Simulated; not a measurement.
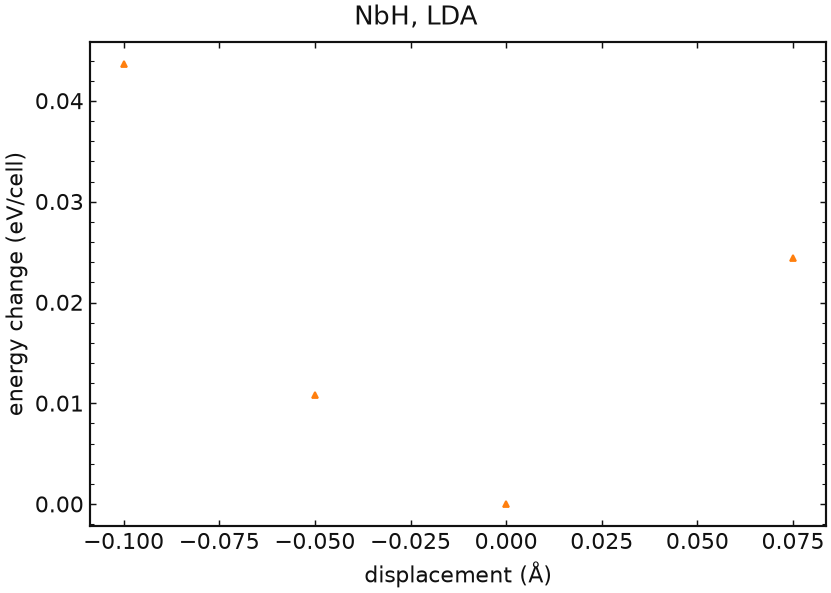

Plotted: energy change against displacement for NbH, space group I4/mmm (No. 139).

Structure:
```
CELL_PARAMETERS angstrom
-1.60696 1.60696 1.98430
1.60696 -1.60696 1.98430
1.60696 1.60696 -1.98430
ATOMIC_POSITIONS crystal
Nb 0.00000 0.00000 0.00000
H 0.50000 0.50000 0.00000
```

Calculation: all atoms of one element of a crystal moved along a line, all else fixed, by plane-wave density functional theory with PAW datasets, free energies less that of the undisturbed cell, pressure positive in compression; scalar-relativistic. Level: LDA, no spin polarisation.

wave cutoff 420 eV; k mesh 20×20×20; occupations Gaussian; smearing width 0.15 eV; k shift (0, 0, 0) (mesh steps); start as given; moved element H; direction (0, 0, 1) (Cartesian unit vector).

From this curve and the settings, what does the calculation give for the force along the direction (sum over moved atoms) and pressure at the same points?

The force along the direction (sum over moved atoms) falls from 0.88 eV/Å at displacement −0.100 Å to −0.66 eV/Å at 0.075 Å, and changes sign near 0.000 Å. The pressure goes from −10.159 GPa at displacement −0.100 Å to −10.489 GPa at 0.075 Å, not monotonically, with a low of −10.912 GPa at 0.000 Å.

```
displacement (Å)  force along the direction (sum over moved atoms) (eV/Å)  pressure (GPa)
          -0.100                                                     0.88         -10.159
          -0.050                                                     0.43         -10.724
           0.000                                                     0.00         -10.912
           0.075                                                    -0.66         -10.489
```

Keep in mind: reference crystal is not relaxed.

Cost: 4 of the runs behind this (LDA single point; inputs of 2 atoms) took 7.7 to 12 s of wall time each, on one thread (processor not recorded). The program was a development build.
